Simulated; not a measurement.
Molecular dynamics, with input and output: ZnH2O2 (part 1 of 3)

System: ZnH2O2 (P-3m1, 20 atoms in the cell).
Method: DFT, PBE, plane waves, PAW.

The structure derives from a Materials Project entry. The run did not end well. The geometry comes from this level: r2scan-rvv10. It belongs to a series of runs on one base structure; here: nve at 300 K.

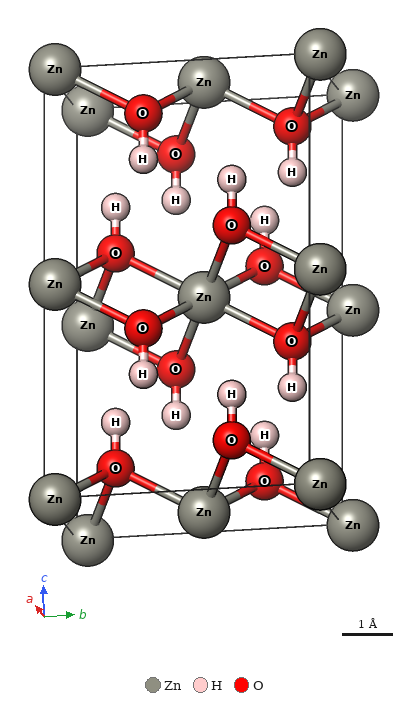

**Figure 1.** The structure as given in the input (ball-and-stick view of the reduced cell, seen at an oblique angle). An atom can appear more than once, as a periodic image. Near neighbours in the periodic cell (some may lie outside the picture): Zn has 6 O at 2.10 Å; H has 1 O at 0.96 Å; O has 1 H at 0.96 Å and 3 Zn at 2.10 Å.

The input
```yaml
crystal:
  lattice:
    - [2.7488168826, -1.5872428777, 0.0393579027]
    - [5.4976337653, 3.1744857554, 0.0787158055]
    - [-0.1292794942, 0.0, 9.0478004196]
  atoms:
    - { symbol: Zn, position: [1.0720654, -0.0360327, 0.0] }
    - { symbol: H, position: [0.7387365537, 0.2973028768, 0.2207148798] }
    - { symbol: H, position: [0.4053942463, 0.1306317232, 0.2792851202] }
    - { symbol: O, position: [0.7387442978, 0.2973067489, 0.1141052338] }
    - { symbol: O, position: [0.4053865022, 0.1306278511, 0.3858947662] }
    - { symbol: Zn, position: [1.0720654, -0.0360327, 0.5] }
    - { symbol: H, position: [0.7387365537, 0.2973028768, 0.7207148798] }
    - { symbol: H, position: [0.4053942463, 0.1306317232, 0.7792851202] }
    - { symbol: O, position: [0.7387442978, 0.2973067489, 0.6141052338] }
    - { symbol: O, position: [0.4053865022, 0.1306278511, 0.8858947662] }
    - { symbol: Zn, position: [1.0720654, 0.4639673, 0.0] }
    - { symbol: H, position: [0.7387365537, 0.7973028768, 0.2207148798] }
    - { symbol: H, position: [0.4053942463, 0.6306317232, 0.2792851202] }
    - { symbol: O, position: [0.7387442978, 0.7973067489, 0.1141052338] }
    - { symbol: O, position: [0.4053865022, 0.6306278511, 0.3858947662] }
    - { symbol: Zn, position: [1.0720654, 0.4639673, 0.5] }
    - { symbol: H, position: [0.7387365537, 0.7973028768, 0.7207148798] }
    - { symbol: H, position: [0.4053942463, 0.6306317232, 0.7792851202] }
    - { symbol: O, position: [0.7387442978, 0.7973067489, 0.6141052338] }
    - { symbol: O, position: [0.4053865022, 0.6306278511, 0.8858947662] }
kpoints:
  mp_grid: { grid: [6, 6, 2] }
hamiltonian:
  xc: pbe
scf:
  occupations: { method: fermi_dirac, width: 0.026 }
md:
  ensemble: nve
  temperature: 300
  timestep: 1.0
  n_steps: 30
  initial_velocities: maxwell_boltzmann
  seed: 5156
```

Command:
```bash
dft run input.yaml --threads 4 --pin off --max-ram 4608MiB --backend cpu --events-out ev --progress --plain --runs-dir out
```

What the program printed
```
Warning: md: disabling space-group detection — thermal motion breaks the input geometry's symmetry, so no spatial operation reduces the k-mesh or symmetrises the density; time reversal is kept, so that k and −k are solved as one point where they differ and the mesh holds both, and exact exchange and, on two spinor components, a DFT+U term hold to it where the run has them: on two components no moment then forms, and a state that bears one, which a typed moment (crystal.atoms[].spin; refused beside efield: under a hybrid functional) reaches, can lie lower, under hf by electronvolts; crystal.symmetry.detect: false (a key that needs symmetry detection or time reversal refuses this as the deck is read) with time_reversal: false beside it drops time reversal too
Engine: dft, aarch64-unknown-linux-gnu
Pseudopotentials: kind: paw
Pseudopotential: Zn, paw, valence charge 12, recommended cutoff 420 eV (normal), Zn.paw
Pseudopotential: H, paw, valence charge 1, recommended cutoff 420 eV (normal), H.paw
Pseudopotential: O, paw, valence charge 6, recommended cutoff 420 eV (normal), O.paw
Functional definition: PBE
  parameter kappa = 0.804
  parameter beta = 0.06672455060314922
  exchange = pbe_x(kappa = kappa, mu = beta*pi^2/3)
  correlation = pbe_c(beta = beta)
Crystal: 20 atoms, lattice volume = 157.936 Å³
Basis set: ecut = 420 eV, 3103 PW (Γ), exchange–correlation on 48×90×128 points (8 copies of the dense FFT grid, shifted against one another)
Bands: 72, of which v1, the nominal top of the filled ones, is band 52 counted from 1 (51 counted from 0)
Symmetry: 1 space group operations
k-points: 40 of 72 (time reversal used)
Non-local potential: Zn, projectors of the file, l = 0: 2, l = 1: 2, l = 2: 3, l = 3: 1
Non-local potential: H, projectors of the file, l = 0: 2, l = 1: 1
Non-local potential: O, projectors of the file, l = 0: 2, l = 1: 2, l = 2: 1
PAW form: soft (Blöchl's): semilocal exchange-correlation on the pseudo side does not see the compensation charge
PAW one-centre angular grid: Zn, 590 points (default); XC on 64 Gauss nodes
PAW one-centre angular grid: H, 110 points (default); XC on 64 Gauss nodes
PAW one-centre angular grid: O, 110 points (default); XC on 64 Gauss nodes
Initial density: superposition of atomic densities (neutral atoms: chi_scale 0, normalization atom), corrected by the library's trained network
Initial wavefunctions: pseudopotential atomic-orbital guess
Functional: x = pbe(κ = 0.804, μ = 0.2195149727645171), c = pbe(β = 0.06672455060314922)
SCF iter   1: F=—  HF=-17945.027513 eV  |F-HF|=—  |Δ(HF+E_count)|=         —  Δρ=1.87e-3  dr2=5.24e-3  ethr=1.77e-3  ⟨swp⟩=6.0  Hψ=12413  notcnv=0  defer=23
preconditioner: auto → Resta (q_TF=auto, 2.545 Å⁻¹)  ε∞=4.8  [insulator: Δε(μ)=2.620 eV  Ē_g=15.550 eV  σ=0.026 eV  W_gap=1.00  n_scr=48 (ndim 8)  ℏωp=30.1 eV  f_vac=0.028  D(μ)=0.00/eV (n_scr^D=0)  ε∞_Penn≈4.8]
SCF iter   2: F=—  HF=-17945.022472 eV  |F-HF|=—  |Δ(HF+E_count)|=   5.04e-3  Δρ=1.05e-3  dr2=1.72e-3  ethr=5.04e-6  ⟨swp⟩=2.8  Hψ=5781  notcnv=0  defer=405
SCF iter   3: F=—  HF=-17945.021365 eV  |F-HF|=—  |Δ(HF+E_count)|=   1.11e-3  Δρ=5.71e-4  dr2=4.46e-4  ethr=1.66e-6  ⟨swp⟩=2.0  Hψ=4316  notcnv=0  defer=405
SCF iter   4: F=—  HF=-17945.021233 eV  |F-HF|=—  |Δ(HF+E_count)|=   1.31e-4  Δρ=1.40e-4  dr2=2.57e-5  ethr=4.29e-7  ⟨swp⟩=2.0  Hψ=4123  notcnv=0  defer=405
SCF iter   5: F=—  HF=-17945.021275 eV  |F-HF|=—  |Δ(HF+E_count)|=   4.22e-5  Δρ=8.14e-5  dr2=7.83e-6  ethr=2.47e-8  ⟨swp⟩=2.9  Hψ=4323  notcnv=0  defer=405
SCF iter   6: F=—  HF=-17945.021347 eV  |F-HF|=—  |Δ(HF+E_count)|=   7.17e-5  Δρ=3.34e-5  dr2=1.87e-6  ethr=7.53e-9  ⟨swp⟩=2.3  Hψ=4000  notcnv=0  defer=405
SCF iter   7: F=—  HF=-17945.021348 eV  |F-HF|=—  |Δ(HF+E_count)|=   1.25e-6  Δρ=1.01e-5  dr2=1.77e-7  ethr=1.79e-9  ⟨swp⟩=2.0  Hψ=4011  notcnv=0  defer=405
SCF iter   8: F=—  HF=-17945.021349 eV  |F-HF|=—  |Δ(HF+E_count)|=   1.69e-7  Δρ=4.75e-6  dr2=2.69e-8  ethr=1.70e-10  ⟨swp⟩=2.0  Hψ=4436  notcnv=0  defer=405
SCF iter   9: F=-17945.021349 eV  HF=-17945.021349 eV  |F-HF|=1.04e-9  |Δ(HF+E_count)|=  9.90e-10  Δρ=1.05e-6  dr2=7.69e-10  ethr=1.92e-11  ⟨swp⟩=4.8  Hψ=9140  notcnv=0
SCF 1 converged in 9 iterations: F = -17945.021349 eV  dr2 = 7.69e-10
  greatest PAW one-centre occupation: 0.994 electrons in one spin orbital (limit 2), on the Zn atom at site 15 (counted from 0), in its partial waves of l = 2
md step     0: t =     0.00 fs  T =   300.0 K  F+E_penalty+E_count = -17945.02134862 eV  E_kin = 0.736782 eV  conserved = -17944.28456663 eV  (9 SCF iters)
Initial density: handed on by an earlier stage of this run
Initial wavefunctions: those handed on with the density
iter 1 solved again at ethr=3.68e-5 eV; its pass at ethr=3.10e-3 eV (dr2=3.83e-2 eV) is discarded
SCF iter   1: F=—  HF=-17944.928353 eV  |F-HF|=—  |Δ(HF+E_count)|=         —  Δρ=6.82e-3  dr2=3.90e-2  ethr=3.68e-5  ⟨swp⟩=3.6  Hψ=12875  notcnv=0  defer=5
preconditioner: auto → Resta (q_TF=auto, 2.545 Å⁻¹)  ε∞=4.8  [insulator: Δε(μ)=2.587 eV  Ē_g=15.543 eV  σ=0.026 eV  W_gap=1.00  n_scr=48 (ndim 8)  ℏωp=30.1 eV  f_vac=0.028  D(μ)=0.00/eV (n_scr^D=0)  ε∞_Penn≈4.8]
SCF iter   2: F=—  HF=-17944.920631 eV  |F-HF|=—  |Δ(HF+E_count)|=   7.72e-3  Δρ=2.79e-3  dr2=4.18e-3  ethr=3.68e-5  ⟨swp⟩=2.1  Hψ=5471  notcnv=0  defer=12
SCF iter   3: F=—  HF=-17944.920348 eV  |F-HF|=—  |Δ(HF+E_count)|=   2.83e-4  Δρ=1.33e-3  dr2=1.04e-3  ethr=4.02e-6  ⟨swp⟩=2.3  Hψ=4932  notcnv=0  defer=12
SCF iter   4: F=—  HF=-17944.920382 eV  |F-HF|=—  |Δ(HF+E_count)|=   3.38e-5  Δρ=2.32e-4  dr2=6.94e-5  ethr=9.99e-7  ⟨swp⟩=2.0  Hψ=4737  notcnv=0  defer=12
SCF iter   5: F=—  HF=-17944.920414 eV  |F-HF|=—  |Δ(HF+E_count)|=   3.24e-5  Δρ=9.90e-5  dr2=2.22e-5  ethr=6.67e-8  ⟨swp⟩=2.0  Hψ=4536  notcnv=0  defer=12
SCF iter   6: F=—  HF=-17944.920415 eV  |F-HF|=—  |Δ(HF+E_count)|=   8.25e-7  Δρ=5.15e-5  dr2=5.36e-6  ethr=2.13e-8  ⟨swp⟩=2.0  Hψ=4242  notcnv=0  defer=12
SCF iter   7: F=—  HF=-17944.920483 eV  |F-HF|=—  |Δ(HF+E_count)|=   6.84e-5  Δρ=1.79e-5  dr2=5.36e-7  ethr=5.16e-9  ⟨swp⟩=2.0  Hψ=4603  notcnv=0  defer=12
SCF iter   8: F=—  HF=-17944.920484 eV  |F-HF|=—  |Δ(HF+E_count)|=   7.54e-8  Δρ=3.46e-6  dr2=2.02e-8  ethr=5.16e-10  ⟨swp⟩=2.0  Hψ=4659  notcnv=0  defer=12
SCF iter   9: F=-17944.920484 eV  HF=-17944.920484 eV  |F-HF|=2.90e-9  |Δ(HF+E_count)|=   1.40e-8  Δρ=2.14e-6  dr2=5.36e-9  ethr=1.92e-11  ⟨swp⟩=4.2  Hψ=8981  notcnv=0
SCF 2 converged in 9 iterations: F = -17944.920484 eV  dr2 = 5.36e-9
  greatest PAW one-centre occupation: 0.994 electrons in one spin orbital (limit 2), on the Zn atom at site 10 (counted from 0), in its partial waves of l = 2
md step     1: t =     1.00 fs  T =   264.1 K  F+E_penalty+E_count = -17944.92048355 eV  E_kin = 0.648719 eV  conserved = -17944.27176496 eV  (9 SCF iters)
[... from here on the SCF iterations and repeated set-up lines of each step are left out, up to the last step ...]
SCF 3 converged in 8 iterations: F = -17944.795205 eV  dr2 = 1.07e-8
md step     2: t =     2.00 fs  T =   217.8 K  F+E_penalty+E_count = -17944.79520515 eV  E_kin = 0.534873 eV  conserved = -17944.26033183 eV  (8 SCF iters)
SCF 4 converged in 8 iterations: F = -17944.807697 eV  dr2 = 9.66e-9
md step     3: t =     3.00 fs  T =   220.0 K  F+E_penalty+E_count = -17944.80769714 eV  E_kin = 0.540338 eV  conserved = -17944.26735926 eV  (8 SCF iters)
SCF 5 converged in 9 iterations: F = -17944.869440 eV  dr2 = 4.83e-9
md step     4: t =     4.00 fs  T =   241.9 K  F+E_penalty+E_count = -17944.86943962 eV  E_kin = 0.594103 eV  conserved = -17944.27533665 eV  (9 SCF iters)
SCF 6 converged in 9 iterations: F = -17944.854662 eV  dr2 = 1.69e-9
md step     5: t =     5.00 fs  T =   235.2 K  F+E_penalty+E_count = -17944.85466202 eV  E_kin = 0.577602 eV  conserved = -17944.27706018 eV  (9 SCF iters)
SCF 7 converged in 8 iterations: F = -17944.739187 eV  dr2 = 3.60e-9
md step     6: t =     6.00 fs  T =   190.8 K  F+E_penalty+E_count = -17944.73918750 eV  E_kin = 0.468641 eV  conserved = -17944.27054601 eV  (8 SCF iters)
SCF 8 converged in 7 iterations: F = -17944.637266 eV  dr2 = 1.83e-8
md step     7: t =     7.00 fs  T =   154.1 K  F+E_penalty+E_count = -17944.63726553 eV  E_kin = 0.378351 eV  conserved = -17944.25891486 eV  (7 SCF iters)
SCF 9 converged in 7 iterations: F = -17944.697785 eV  dr2 = 6.55e-9
md step     8: t =     8.00 fs  T =   173.9 K  F+E_penalty+E_count = -17944.69778473 eV  E_kin = 0.427186 eV  conserved = -17944.27059900 eV  (7 SCF iters)
SCF 10 converged in 7 iterations: F = -17944.762944 eV  dr2 = 3.60e-9
md step     9: t =     9.00 fs  T =   195.1 K  F+E_penalty+E_count = -17944.76294423 eV  E_kin = 0.479222 eV  conserved = -17944.28372203 eV  (7 SCF iters)
SCF 11 converged in 8 iterations: F = -17944.654761 eV  dr2 = 1.97e-8
md step    10: t =    10.00 fs  T =   156.4 K  F+E_penalty+E_count = -17944.65476120 eV  E_kin = 0.384060 eV  conserved = -17944.27070080 eV  (8 SCF iters)
SCF 12 converged in 8 iterations: F = -17944.540919 eV  dr2 = 8.99e-9
md step    11: t =    11.00 fs  T =   114.5 K  F+E_penalty+E_count = -17944.54091857 eV  E_kin = 0.281168 eV  conserved = -17944.25975014 eV  (8 SCF iters)
SCF 13 converged in 7 iterations: F = -17944.574880 eV  dr2 = 5.81e-9
md step    12: t =    12.00 fs  T =   125.0 K  F+E_penalty+E_count = -17944.57488004 eV  E_kin = 0.307102 eV  conserved = -17944.26777760 eV  (7 SCF iters)
SCF 14 converged in 9 iterations: F = -17944.653477 eV  dr2 = 1.25e-8
md step    13: t =    13.00 fs  T =   154.1 K  F+E_penalty+E_count = -17944.65347725 eV  E_kin = 0.378558 eV  conserved = -17944.27491890 eV  (9 SCF iters)
SCF 15 converged in 8 iterations: F = -17944.660541 eV  dr2 = 1.88e-8
md step    14: t =    14.00 fs  T =   156.7 K  F+E_penalty+E_count = -17944.66054071 eV  E_kin = 0.384936 eV  conserved = -17944.27560478 eV  (8 SCF iters)
SCF 16 converged in 8 iterations: F = -17944.585616 eV  dr2 = 2.83e-9
md step    15: t =    15.00 fs  T =   128.5 K  F+E_penalty+E_count = -17944.58561568 eV  E_kin = 0.315700 eV  conserved = -17944.26991574 eV  (8 SCF iters)
SCF 17 converged in 7 iterations: F = -17944.530339 eV  dr2 = 1.82e-8
md step    16: t =    16.00 fs  T =   110.0 K  F+E_penalty+E_count = -17944.53033857 eV  E_kin = 0.270182 eV  conserved = -17944.26015688 eV  (7 SCF iters)
SCF 18 converged in 7 iterations: F = -17944.620414 eV  dr2 = 6.68e-9
md step    17: t =    17.00 fs  T =   142.3 K  F+E_penalty+E_count = -17944.62041365 eV  E_kin = 0.349582 eV  conserved = -17944.27083132 eV  (7 SCF iters)
SCF 19 converged in 7 iterations: F = -17944.708679 eV  dr2 = 3.08e-9
md step    18: t =    18.00 fs  T =   173.1 K  F+E_penalty+E_count = -17944.70867945 eV  E_kin = 0.425165 eV  conserved = -17944.28351419 eV  (7 SCF iters)
SCF 20 converged in 7 iterations: F = -17944.625244 eV  dr2 = 1.16e-8
md step    19: t =    19.00 fs  T =   144.2 K  F+E_penalty+E_count = -17944.62524366 eV  E_kin = 0.354269 eV  conserved = -17944.27097433 eV  (7 SCF iters)
SCF 21 converged in 8 iterations: F = -17944.530338 eV  dr2 = 1.53e-8
md step    20: t =    20.00 fs  T =   109.8 K  F+E_penalty+E_count = -17944.53033770 eV  E_kin = 0.269592 eV  conserved = -17944.26074545 eV  (8 SCF iters)
SCF 22 converged in 7 iterations: F = -17944.567173 eV  dr2 = 1.28e-8
md step    21: t =    21.00 fs  T =   121.6 K  F+E_penalty+E_count = -17944.56717349 eV  E_kin = 0.298637 eV  conserved = -17944.26853679 eV  (7 SCF iters)
SCF 23 converged in 7 iterations: F = -17944.636560 eV  dr2 = 8.72e-9
md step    22: t =    22.00 fs  T =   147.4 K  F+E_penalty+E_count = -17944.63656042 eV  E_kin = 0.362019 eV  conserved = -17944.27454163 eV  (7 SCF iters)
SCF 24 converged in 7 iterations: F = -17944.639642 eV  dr2 = 3.19e-9
md step    23: t =    23.00 fs  T =   148.7 K  F+E_penalty+E_count = -17944.63964159 eV  E_kin = 0.365166 eV  conserved = -17944.27447552 eV  (7 SCF iters)
SCF 25 converged in 6 iterations: F = -17944.575690 eV  dr2 = 1.18e-8
md step    24: t =    24.00 fs  T =   124.5 K  F+E_penalty+E_count = -17944.57568969 eV  E_kin = 0.305644 eV  conserved = -17944.27004559 eV  (6 SCF iters)
SCF 26 converged in 7 iterations: F = -17944.527322 eV  dr2 = 3.41e-9
md step    25: t =    25.00 fs  T =   108.2 K  F+E_penalty+E_count = -17944.52732195 eV  E_kin = 0.265671 eV  conserved = -17944.26165072 eV  (7 SCF iters)
SCF 27 converged in 7 iterations: F = -17944.606129 eV  dr2 = 2.32e-9
md step    26: t =    26.00 fs  T =   137.0 K  F+E_penalty+E_count = -17944.60612900 eV  E_kin = 0.336453 eV  conserved = -17944.26967573 eV  (7 SCF iters)
SCF 28 converged in 7 iterations: F = -17944.697716 eV  dr2 = 3.02e-9
md step    27: t =    27.00 fs  T =   169.1 K  F+E_penalty+E_count = -17944.69771597 eV  E_kin = 0.415330 eV  conserved = -17944.28238607 eV  (7 SCF iters)
SCF 29 converged in 6 iterations: F = -17944.637048 eV  dr2 = 1.07e-8
md step    28: t =    28.00 fs  T =   149.1 K  F+E_penalty+E_count = -17944.63704846 eV  E_kin = 0.366129 eV  conserved = -17944.27091962 eV  (6 SCF iters)
SCF iter   1: F=—  HF=-17944.568561 eV  |F-HF|=—  |Δ(HF+E_count)|=         —  Δρ=1.65e-3  dr2=2.22e-3  ethr=8.45e-6  ⟨swp⟩=3.8  Hψ=7121  notcnv=0  defer=107
automatic band count: iteration 1 solves 60 bands in place of 72: the levels show a gap, and the empty bands left out lie too high to hold charge; the band table lists the bands solved (type scf.n_extra_bands for more)
preconditioner: auto → Resta (q_TF=auto, 2.545 Å⁻¹)  ε∞=6.2  [insulator: Δε(μ)=2.539 eV  Ē_g=13.153 eV  σ=0.026 eV  W_gap=1.00  n_scr=48 (ndim 8)  ℏωp=30.1 eV  f_vac=0.026  D(μ)=0.00/eV (n_scr^D=0)  ε∞_Penn≈6.2]
SCF iter   2: F=—  HF=-17944.568151 eV  |F-HF|=—  |Δ(HF+E_count)|=   4.09e-4  Δρ=4.57e-4  dr2=1.03e-4  ethr=2.14e-6  ⟨swp⟩=2.0  Hψ=4819  notcnv=0  defer=107
SCF iter   3: F=—  HF=-17944.568160 eV  |F-HF|=—  |Δ(HF+E_count)|=   8.30e-6  Δρ=1.99e-4  dr2=2.44e-5  ethr=9.94e-8  ⟨swp⟩=2.0  Hψ=3980  notcnv=0  defer=107
SCF iter   4: F=—  HF=-17944.568172 eV  |F-HF|=—  |Δ(HF+E_count)|=   1.26e-5  Δρ=3.34e-5  dr2=2.21e-6  ethr=2.35e-8  ⟨swp⟩=2.0  Hψ=4329  notcnv=0  defer=107
SCF iter   5: F=—  HF=-17944.568242 eV  |F-HF|=—  |Δ(HF+E_count)|=   6.92e-5  Δρ=2.30e-5  dr2=8.94e-7  ethr=2.12e-9  ⟨swp⟩=2.1  Hψ=4036  notcnv=0  defer=107
SCF iter   6: F=—  HF=-17944.568241 eV  |F-HF|=—  |Δ(HF+E_count)|=   2.18e-7  Δρ=8.34e-6  dr2=1.52e-7  ethr=8.59e-10  ⟨swp⟩=2.6  Hψ=4024  notcnv=0  defer=107
SCF iter   7: F=—  HF=-17944.568241 eV  |F-HF|=—  |Δ(HF+E_count)|=   6.80e-9  Δρ=4.31e-6  dr2=2.65e-8  ethr=1.46e-10  ⟨swp⟩=2.3  Hψ=4185  notcnv=0  defer=107
SCF iter   8: F=-17944.568241 eV  HF=-17944.568241 eV  |F-HF|=1.30e-9  |Δ(HF+E_count)|=   3.09e-9  Δρ=1.54e-6  dr2=3.15e-9  ethr=1.92e-11  ⟨swp⟩=5.0  Hψ=10110  notcnv=0
SCF 30 converged in 8 iterations: F = -17944.568241 eV  dr2 = 3.15e-9
md step    29: t =    29.00 fs  T =   124.9 K  F+E_penalty+E_count = -17944.56824130 eV  E_kin = 0.306832 eV  conserved = -17944.26140950 eV  (8 SCF iters)
```

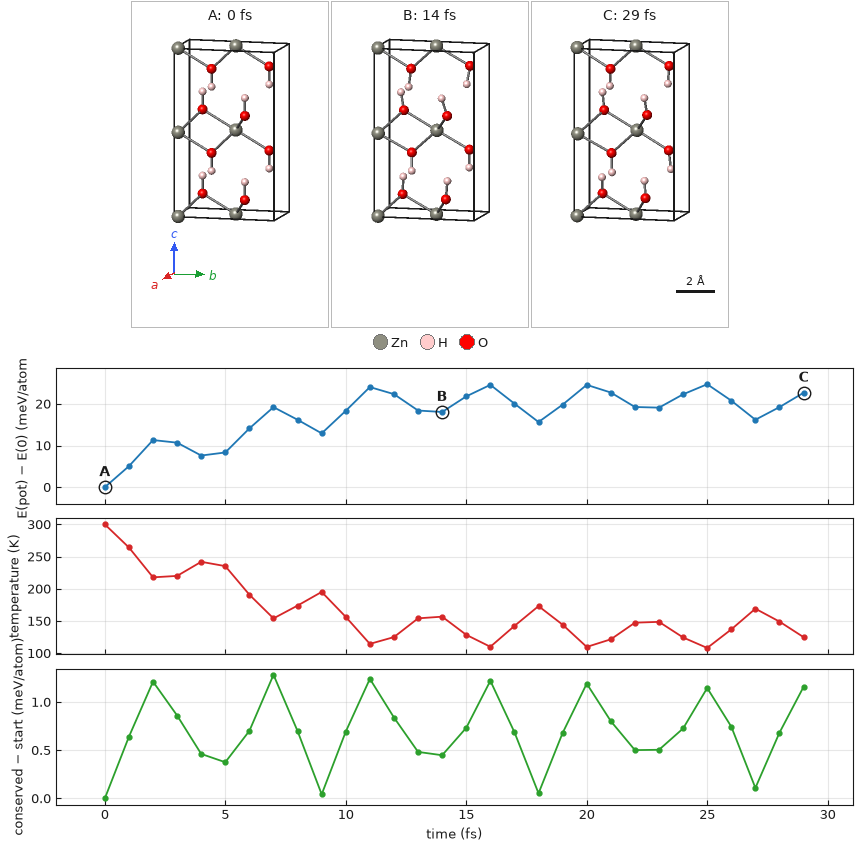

**Figure 2.** Frames of the molecular dynamics (ball-and-stick, reduced simulation cell, seen slightly off an axis) above the curves, on which the letters mark them. The trajectory kept here has 30 frames over 29 fs. The temperature starts at 300 K, ranges from 108 to 300 K and averages 136 K over the second half. The potential energy ends 22.7 meV/atom above its first value. The conserved quantity stays within 1.3 meV/atom. With the common drift removed, the root-mean-square displacement is 0.13 Å, and H12 has moved furthest (0.33 Å).

```
Step cancelled. What follows is not a result of the run: it is the report of the last solve that finished, which converged after 8 SCF iterations.
Free energy (F): -17944.568241 eV
Harris-Foulkes:  -17944.568241 eV  (|F-HF|=1.30e-9)
Internal energy: -17944.568241 eV  (E = F + TS)
E sigma→0 (E₀):  -17944.568241 eV
Fermi energy:    6.460303 eV
--- Per-component energies (eV) ---
  E_band       = -90.908856
  E_kinetic    = 2045.132509
  E_local      = -10571.129385  (includes V_loc(G=0)·N_el)
  E_nonlocal   = 2890.028501
  E_hartree    = 4261.947496
  E_xc         = -1204.356800
  E_vxc        = -1046.106326  (∫ρ·V_xc dr)
  E_paw        = -8613.668331  (= ΣΔE_a)
  E_vpaw       = -1932.736463  (= ΣTr[D̂ρ^β])
  E_aug_tail   = 0.008284  (compensation charges beyond the density's cutoff)
  E_ewald      = -6752.530515
  E_smearing   = -0.000000  (= −TS)
  E_closure    = 0.000000  (closes the sum)
  Σ components = -17944.568241   (vs F -17944.568241, Δ=0.00e0)
```

Timing: the PBE dynamics run behind this (20 atoms in its input) was stopped at its time limit after 7.6 min of wall time on 4 threads of Arm Neoverse N1, with a peak memory of 0.87 GiB. The host was shared with other jobs. The program was a development build.
